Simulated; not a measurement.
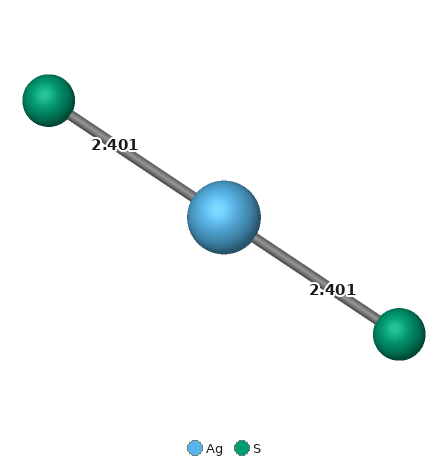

The surroundings of site Ag1 (at 0.000, 0.000, 0.000) in CuAgS (Cmcm), with bond lengths in Å.

The cell is taken from a calculation's input that goes back to an entry of the Crystallography Open Database (an earlier step may have relaxed or displaced it).

```
Cu Ag S
1.0
     4.06000    0.00000    0.00000
     0.00000    6.66000    0.00000
     0.00000    0.00000    7.99000
Cu Ag S
4 4 4
Cartesian
  2.0300 6.3936 1.9975
  2.0300 0.2664 5.9925
  0.0000 3.0636 1.9975
  0.0000 3.5964 5.9925
  0.0000 0.0000 0.0000
  0.0000 0.0000 3.9950
  2.0300 3.3300 0.0000
  2.0300 3.3300 3.9950
  2.0300 1.9980 1.9975
  2.0300 4.6620 5.9925
  0.0000 5.3280 1.9975
  0.0000 1.3320 5.9925
```

Bond valence s = exp((R0 − d)/b), R0 fitted to published crystal structures with b = 0.37 Å; R0 in Å: Ag+–S 2.110.

Q: Calculate the bond-valence sum of Ag1 from the bonds drawn.

A: 2 × 0.455 = 0.91 v.u., against a formal valence of 1: a close match.

Further R0 (Å): Cu+–S 1.861.

Q: And over the whole structure?

A:
| site | x, y, z | formal valence | bond-valence sum | difference |
| --- | --- | --- | --- | --- |
| Cu1 | 0.500, 0.960, 0.250 | +1 | 0.96 | -0.04 |
| Ag1 | 0.000, 0.000, 0.000 | +1 | 1.01 | 0.01 |
| S1 | 0.500, 0.300, 0.250 | −2 | 1.98 | -0.02 |

These sums include all anions within 5 Å. The global instability index (root mean square of the differences over all atoms) is 0.02 v.u.: little strain. The cell was not relaxed for this table, and a volume that is off by a few per cent shifts all sums together.

The PBE single point behind this (6 atoms in its input) took 58 s on one thread of Intel Xeon Platinum 8259CL (Skylake/Cascade Lake), with a peak memory of 0.76 GiB. Command: `dft run input.yaml --threads 1 --pin off --max-ram 2560MiB --backend cpu --events-out ev --progress --plain --runs-dir out`. The host was shared, so the time is rough. The program was a development build.
